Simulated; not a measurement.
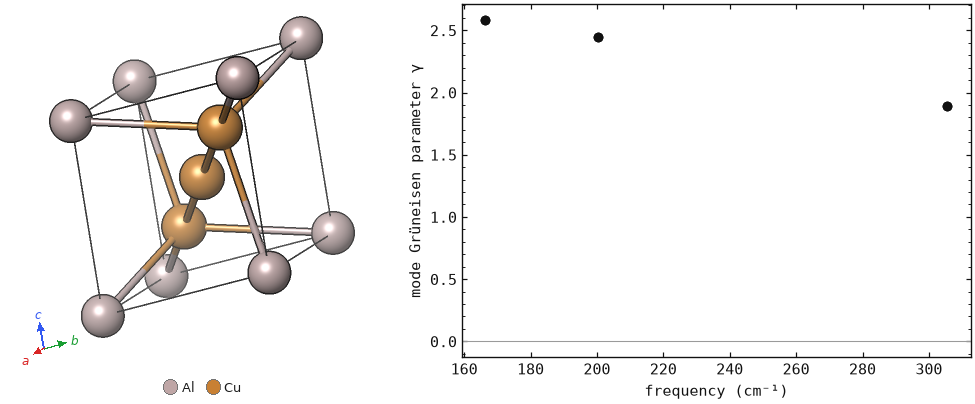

Caption: Mode Grüneisen parameters against frequency for AlCu₃, space group Fm-3m (No. 225). The cell is drawn beside the plot.

They run from 1.89 to 2.58; none is negative, so every mode shown stiffens under compression.

How it was computed, with an electronic-structure code: mode Grüneisen parameters, minus d ln(frequency) over d ln(volume), from cells at 0.98 and 1.02 times the rest volume with shape and atoms relaxed, modes matched by rank; plane waves with PAW datasets, Γ-centred k mesh. Level: LDA, no spin polarisation.

- wave cutoff: 420 eV
- k mesh: 12×12×12
- occupations: Fermi–Dirac
- smearing width: 0.15 eV
- phonon method: linear response
- q mesh: 1×1×1

Structure:
```xyz
4
Lattice="0.0000 2.8500 2.8500 2.8500 0.0000 2.8500 2.8500 2.8500 0.0000" Properties=species:S:1:pos:R:3 pbc="T T T"
Al    0.0000    0.0000    0.0000
Cu    2.8500    2.8500    2.8500
Cu    1.4250    1.4250    1.4250
Cu    4.2750    4.2750    4.2750
```

Note: metal sensitive to the k mesh.

Timing: 6 timed runs behind this needed 4.4 to 86 s of wall time each (median 34 s), on 1 to 2 threads of Intel Xeon 6975P-C (Granite Rapids) or Intel Xeon Platinum 8488C (Sapphire Rapids). The hosts were shared, so the times are rough. The program was a development build.
